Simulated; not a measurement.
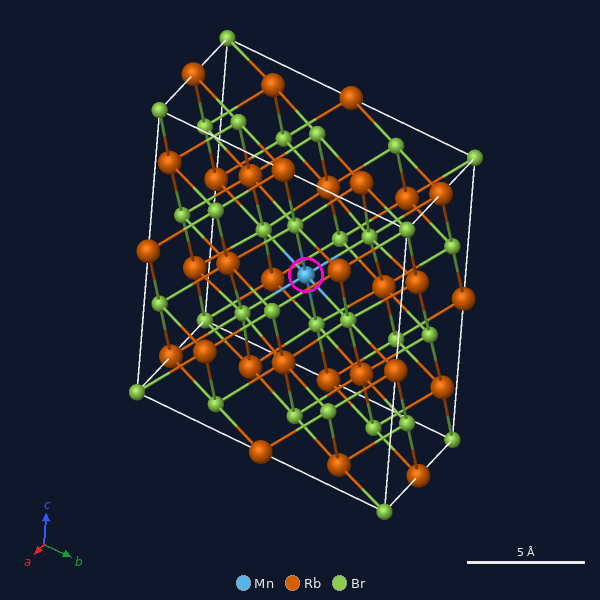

We look at a ball-and-stick model of the crystal slightly off an axis. Atoms at the boundary of the supercell (the box) are drawn once for each face, edge or corner they touch. The host is RbBr, in a cell of 32 sites, and the cell is neutral. A ring marks the defect's site.

> What kind of defect was put in?

Manganese on a rubidium site (a substitutional impurity). It is bonded to six Br in an octahedral arrangement at about 3.3 Å.

Calculation details: DFT PBE, scalar-relativistic, plane waves, PAW; a kinetic-energy cutoff of 420 eV, k-grid 2×2×2, Gaussian smearing of 0.01 eV, collinear spins.

> Does the calculation give a net moment?

Yes, 6.0 μB in the cell.

The atoms were relaxed in the host's cell with the program, DFT PBE, scalar-relativistic, plane waves, PAW.

The PBE relaxation behind this (32 atoms in its input) took 91 s on 4 threads of Arm Neoverse V2, with a peak memory of 3.9 GiB. The machine was shared, so the time is rough. The program was a development build.
